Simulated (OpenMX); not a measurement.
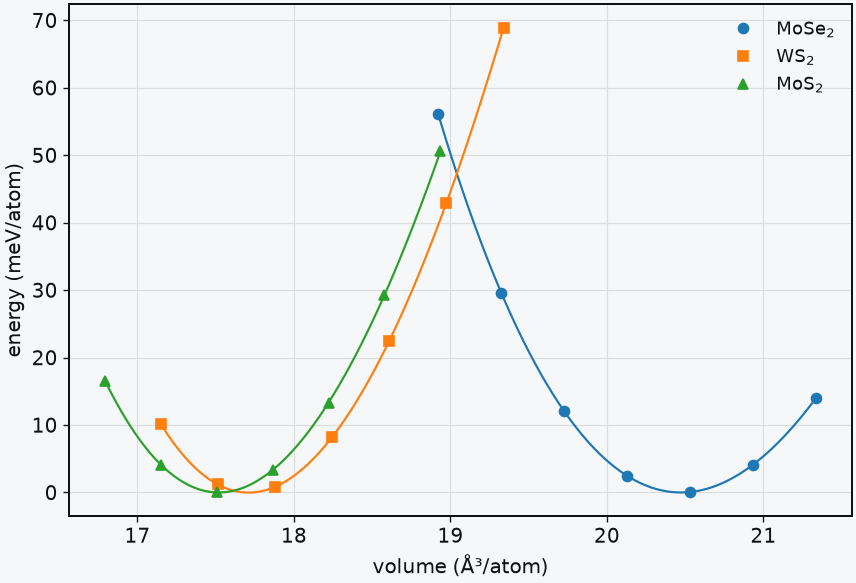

**Figure.** Energy against volume, with one curve for each compound, for MoS₂, MoSe₂ and WS₂ (all in space group P6_3/mmc (No. 194)).

Settings that differ: MoSe2: k mesh 9×9×3; WS2: k mesh 11×11×3; MoS2: k mesh 11×11×3.

The fitted equilibrium volumes, smallest first, are MoS₂ 17.519, WS₂ 17.710, MoSe₂ 20.473 Å³/atom. The fitted bulk moduli, smallest first, are MoSe₂ 132.8, MoS₂ 163.1, WS₂ 172.9 GPa.

Method: DFT in numerical atomic orbitals with pseudopotentials, no spin polarisation; energies at scaled volumes of the given cell, shape and fractions fixed, counted from the fit's minimum, third-order Birch-Murnaghan fit (OpenMX 3.8.5). Level: LDA.

```tsv
setting	value
occupations	Fermi–Dirac
smearing width	0.05 eV
potentials	OpenMX 2013 LDA set
```

Caveats: the atomic fractions, and in a volume scan the shape, are frozen while scaling, which makes layered, chain and framework solids too stiff.

Time and hardware: 21 of the runs behind this (LDA single point; inputs of 6 atoms) needed 5.2 to 8.7 min of wall time each (median 6.3 min), on one thread of various Arm Neoverse and Intel Xeon processors. The hosts were shared with other jobs, which can slow a run.
